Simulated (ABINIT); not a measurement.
## Run report: TaF3, optical-spectrum calculation (part 1 of 2)

- system: TaF3 (Pm-3m, 4 atoms in the cell)
- method: Kohn-Sham DFT of a periodic cell, LDA, PseudoDojo NC SR LDA v0.4.1 standard, no spin polarisation (ABINIT 10.8.3)

The structure derives from an entry of the Crystallography Open Database.

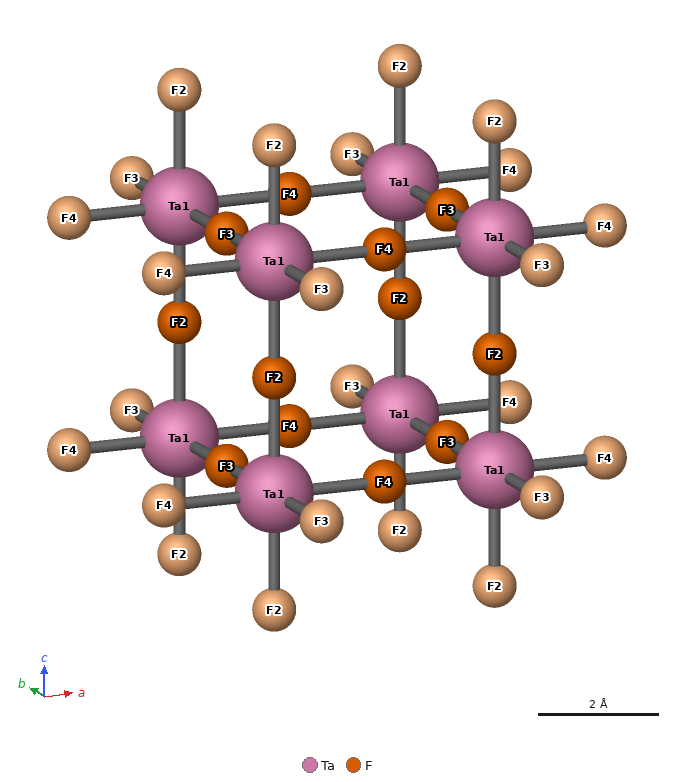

Fig. 1: The structure (ball-and-stick view of the cell of the calculation, seen slightly off an axis; neighbours outside the cell are drawn fainter; atoms are numbered from 1 in the order of the input). An atom can appear more than once, as a periodic image.

### Results in brief

| quantity | value |
| --- | --- |
| outcome | converged |
| space group (tolerance 0.01 Å) | Pm-3m (221) |
| electrons treated | 34 |
| free energy | −3782.2896 eV |
| pressure | 0.01 GPa |
| largest force (length of the vector) | under 0.001 eV/Å |
| hardware | 1 thread of Arm Neoverse V1, 24 GiB of memory available, shared host |

### Notes

Points of doubt noted for this run: no intraband term. Spin–orbit coupling is left out, which matters for Ta.

### Input file
```
ndtset 3

pp_dirpath "./"
pseudos "Ta.upf, F.upf"

acell 3*1.0
rprim
     7.5852792737     0.0000000000     0.0000000000
     0.0000000000     7.5852792737     0.0000000000
     0.0000000000     0.0000000000     7.5852792737
ntypat 2
znucl 73 9
natom 4
typat 1 2 2 2
chkprim 0
chksymtnons 0
tolsym 1.0e-6
xred
            0.0            0.0            0.0
            0.0            0.0            1/2
            0.0            1/2            0.0
            1/2            0.0            0.0

ecut 42.0
ecutsm 0.5

ngkpt 8 8 8
nshiftk 1
shiftk 0.5 0.5 0.5
istwfk *1

ixc 7

occopt 3
tsmear 0.05 eV

nstep 80

iomode 3
prteig 0
prtebands 0

nband1 21
tolvrs1 1.0e-12
prtden1 1
prtwf1 0
kptopt1 1

iscf2 -3
getden2 1
nband2 33
nbdbuf2 4
tolwfr2 1.0e-12
nstep2 120
prtden2 0
kptopt2 1

optdriver3 8
wfk_task3 "wfk_optics_fullbz"
getwfk3 2
nband3 29
kptopt3 1
prtevk3 1
inclvkb3 2
```

### File optic.abi
```
&FILES
 ddkfile_1 = 'runo_DS3_1_EVK.nc',
 ddkfile_2 = 'runo_DS3_2_EVK.nc',
 ddkfile_3 = 'runo_DS3_3_EVK.nc',
 wfkfile = 'runo_DS3_WFK.nc'
/
&PARAMETERS
 broadening = 0.005512,
 domega = 0.002,
 maxomega = 0.8,
 scissor = 0.000000,
 tolerance = 0.002
/
&COMPUTATIONS
 num_lin_comp = 1,
 lin_comp = 11,
 num_nonlin_comp = 0
/
```

Command:
```bash
abinit run.abi > log 2>&1
optic optic.abi > optic.log 2>&1
```

### What the program printed
```
.Version 10.8.3 of ABINIT
 DATASET    1 : space group Pm -3 m (#221); Bravais cP (primitive cubic)
================================================================================
 Values of the parameters that define the memory need for DATASET  1.
     intxc =       0    ionmov =       0      iscf =       7    lmnmax =       8
     lnmax =       8     mgfft =      48  mpssoang =       4    mqgrid =    3001
     natom =       4  nloc_mem =       1    nspden =       1   nspinor =       1
    nsppol =       1      nsym =      48    n1xccc =    2501    ntypat =       2
    occopt =       3   xclevel =       1
       mpw =        5701          nfft =      110592          nkpt =          20
================================================================================
================================================================================

 DATASET    2 : space group Pm -3 m (#221); Bravais cP (primitive cubic)
================================================================================
 Values of the parameters that define the memory need for DATASET  2.
     intxc =       0    ionmov =       0      iscf =      -3    lmnmax =       8
     lnmax =       8     mgfft =      48  mpssoang =       4    mqgrid =    3001
     natom =       4  nloc_mem =       1    nspden =       1   nspinor =       1
    nsppol =       1      nsym =      48    n1xccc =    2501    ntypat =       2
    occopt =       3   xclevel =       1
       mpw =        5701          nfft =      110592          nkpt =          20
================================================================================
================================================================================

 DATASET    3 : space group Pm -3 m (#221); Bravais cP (primitive cubic)
================================================================================
 Values of the parameters that define the memory need for DATASET  3.
     intxc =       0    ionmov =       0      iscf =       7    lmnmax =       8
     lnmax =       8     mgfft =      48  mpssoang =       4    mqgrid =    3001
     natom =       4  nloc_mem =       1    nspden =       1   nspinor =       1
    nsppol =       1      nsym =      48    n1xccc =    2501    ntypat =       2
    occopt =       3   xclevel =       1
       mpw =        5701          nfft =      110592          nkpt =          20
================================================================================
================================================================================

--------------------------------------------------------------------------------
------------- Echo of variables that govern the present computation ------------
--------------------------------------------------------------------------------
 -outvars: echo values of preprocessed input variables --------
            acell      1.0000000000E+00  1.0000000000E+00  1.0000000000E+00 Bohr
              amu      1.80947900E+02  1.89984032E+01
          chkprim           0
      chksymtnons           0
             ecut      4.20000000E+01 Hartree
           ecutsm      5.00000000E-01 Hartree
           getden1          0
           getden2          1
           getden3          0
           getwfk1          0
           getwfk2          0
           getwfk3          2
             iscf1          7
             iscf2         -3
             iscf3          7
              ixc           7
           jdtset        1    2    3
         kptrlatt        8    0    0      0    8    0      0    0    8
          kptrlen      6.06822342E+01
            natom           4
            nband1         21
            nband2         33
            nband3         29
           nbdbuf1          0
           nbdbuf2          4
           nbdbuf3          0
           ndtset           3
            ngfft          48      48      48
             nkpt          20
            nstep1         80
            nstep2        120
            nstep3         80
             nsym          48
           ntypat           2
           occopt           3
        optdriver1          0
        optdriver2          0
        optdriver3          8
           prtden1          1
           prtden2          0
           prtden3          1
        prtebands           0
           prteig           0
           prtevk1          0
           prtevk2          0
           prtevk3          1
            prtwf1          0
            prtwf2          1
            prtwf3          1
            rprim      7.5852792737E+00  0.0000000000E+00  0.0000000000E+00
                       0.0000000000E+00  7.5852792737E+00  0.0000000000E+00
                       0.0000000000E+00  0.0000000000E+00  7.5852792737E+00
           shiftk      5.00000000E-01  5.00000000E-01  5.00000000E-01
          spgroup         221
           tolsym      1.00000000E-06
           tolvrs1     1.00000000E-12
           tolvrs2     0.00000000E+00
           tolvrs3     0.00000000E+00
           tolwfr1     0.00000000E+00
           tolwfr2     1.00000000E-12
           tolwfr3     0.00000000E+00
           tsmear      1.83746611E-03 Hartree
            typat      1  2  2  2
         wfk_task1          0
         wfk_task2          0
         wfk_task3          7
           xangst      0.0000000000E+00  0.0000000000E+00  0.0000000000E+00
                       0.0000000000E+00  0.0000000000E+00  2.0069784636E+00
                       0.0000000000E+00  2.0069784636E+00  0.0000000000E+00
                       2.0069784636E+00  0.0000000000E+00  0.0000000000E+00
            xcart      0.0000000000E+00  0.0000000000E+00  0.0000000000E+00
                       0.0000000000E+00  0.0000000000E+00  3.7926396368E+00
                       0.0000000000E+00  3.7926396368E+00  0.0000000000E+00
                       3.7926396368E+00  0.0000000000E+00  0.0000000000E+00
             xred      0.0000000000E+00  0.0000000000E+00  0.0000000000E+00
                       0.0000000000E+00  0.0000000000E+00  5.0000000000E-01
                       0.0000000000E+00  5.0000000000E-01  0.0000000000E+00
                       5.0000000000E-01  0.0000000000E+00  0.0000000000E+00
            znucl       73.00000    9.00000

================================================================================

 chkinp: Checking input parameters for consistency, jdtset=   1.

 chkinp: Checking input parameters for consistency, jdtset=   2.

 chkinp: Checking input parameters for consistency, jdtset=   3.

================================================================================
== DATASET  1 ==================================================================

--- !DatasetInfo
iteration_state: {dtset: 1, }
dimensions: {natom: 4, nkpt: 20, mband: 21, nsppol: 1, nspinor: 1, nspden: 1, mpw: 5701, }
cutoff_energies: {ecut:  42.0, pawecutdg:  -1.0, }
electrons: {nelect:   3.40000000E+01, charge:   0.00000000E+00, occopt:   3.00000000E+00, tsmear:   1.83746611E-03, }
meta: {optdriver: 0, ionmov: 0, optcell: 0, iscf: 7, paral_kgb: 0, }
...

 Exchange-correlation functional for the present dataset will be:
  LDA: Perdew-Wang 92 LSD fit to Ceperley-Alder data - ixc=7
  J.P.Perdew and Y.Wang, PRB 45, 13244 (1992)

 Real(R)+Recip(G) space primitive vectors, cartesian coordinates (Bohr,Bohr^-1):
 R(1)=  7.5852793  0.0000000  0.0000000  G(1)=  0.1318343  0.0000000  0.0000000
 R(2)=  0.0000000  7.5852793  0.0000000  G(2)=  0.0000000  0.1318343  0.0000000
 R(3)=  0.0000000  0.0000000  7.5852793  G(3)=  0.0000000  0.0000000  0.1318343
 Unit cell volume ucvol=  4.3643013E+02 bohr^3
 Angles (23,13,12)=  9.00000000E+01  9.00000000E+01  9.00000000E+01 degrees

 getcut: wavevector=  0.0000  0.0000  0.0000  ngfft=  48  48  48
         ecut(hartree)=     42.000   => boxcut(ratio)=   2.16910

--- Pseudopotential description ------------------------------------------------
- pspini: atom type   1  psp file is ./Ta.upf
  73.00000  13.00000  180309                  znucl, zion, pspdat
12 -1012 3 -1 1432                            pspcod,pspxc,lmax,lloc,mmax
     nproj     2     2     2     2

- pspini: atom type   2  psp file is ./F.upf
   9.00000   7.00000  201202                  znucl, zion, pspdat
12 -1012 2 -1 824                             pspcod,pspxc,lmax,lloc,mmax
     nproj     2     2     1     0

   1.24066918E+03                                ecore*ucvol(ha*bohr**3)
--------------------------------------------------------------------------------

================================================================================

--- !BeginCycle
iteration_state: {dtset: 1, }
solver: {iscf: 7, nstep: 80, nline: 4, wfoptalg: 0, }
tolerances: {tolvrs: 1.00E-12, }
...

     iter   Etot(hartree)      deltaE(h)  residm     vres2
 ETOT  1  -138.75472117030    -1.388E+02 2.248E-01 2.837E+02
 ETOT  2  -138.86214389455    -1.074E-01 2.228E-02 4.125E+02
 ETOT  3  -138.99584820132    -1.337E-01 4.564E-03 3.397E+00
 ETOT  4  -138.99649144435    -6.432E-04 2.609E-03 3.267E-01
 ETOT  5  -138.99657876757    -8.732E-05 8.965E-04 9.319E-03
 ETOT  6  -138.99657977478    -1.007E-06 1.666E-03 1.794E-03
 ETOT  7  -138.99657991818    -1.434E-07 6.068E-04 1.000E-04
 ETOT  8  -138.99657992516    -6.979E-09 8.593E-04 1.799E-06
 ETOT  9  -138.99657992563    -4.653E-10 3.114E-04 9.880E-08
 ETOT 10  -138.99657992567    -4.104E-11 3.487E-04 2.017E-09
 ETOT 11  -138.99657992567     1.194E-12 1.238E-04 4.840E-12
 ETOT 12  -138.99657992567    -2.785E-12 1.145E-04 1.366E-11
 ETOT 13  -138.99657992568    -7.020E-12 4.252E-05 2.376E-13

 At SCF step   13       vres2   =  2.38E-13 < tolvrs=  1.00E-12 =>converged.

 Cartesian components of stress tensor (hartree/bohr^3)
  sigma(1 1)= -3.81904247E-07  sigma(3 2)=  0.00000000E+00
  sigma(2 2)= -3.81904247E-07  sigma(3 1)=  0.00000000E+00
  sigma(3 3)= -3.81904247E-07  sigma(2 1)=  0.00000000E+00
```
